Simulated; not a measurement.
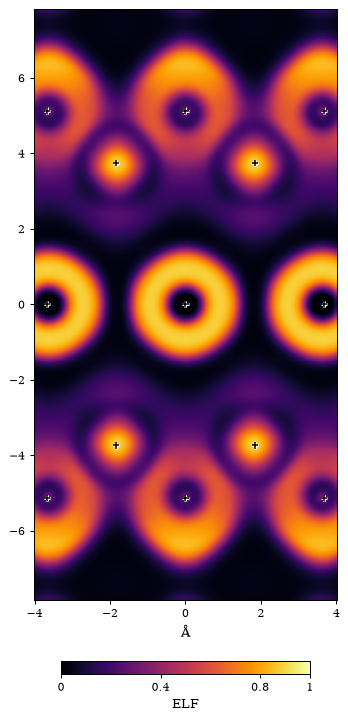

The ELF on a plane through atoms (crosses mark nuclei in the plane).

These are results of DFT PBEsol, scalar-relativistic, plane waves, PAW, not measurements.

Candidates:
A. CsFe2As2, a = 3.67 Å, b = 3.67 Å, c = 14.95 Å, α = 90.00°, β = 90.00°, γ = 90.00°. Space group I4/mmm; a structure from a database of computed crystals, not necessarily the ambient phase; changed on purpose from its base cell (volume × 0.97, shape and atoms relaxed); spin-polarised.
B. GePd, a = 5.77 Å, b = 3.52 Å, c = 6.23 Å, α = 90.00°, β = 90.00°, γ = 90.00°. Space group Pnma.

Question: Which candidate gave the map?

Answer: Candidate A: CsFe2As2 on the (010) plane of the conventional cell, which holds Cs, Fe and As. Fe–As (2.31 Å): the ELF is about 0.45 at the midpoint.

Cost: one of the runs behind this, the PBEsol cell relaxation (8 atoms in its input), took 72 s on 2 threads of virtual AMD Turin (Zen 5), with a peak memory of 0.96 GiB. The host was shared, so the time is rough. The program was a development build.
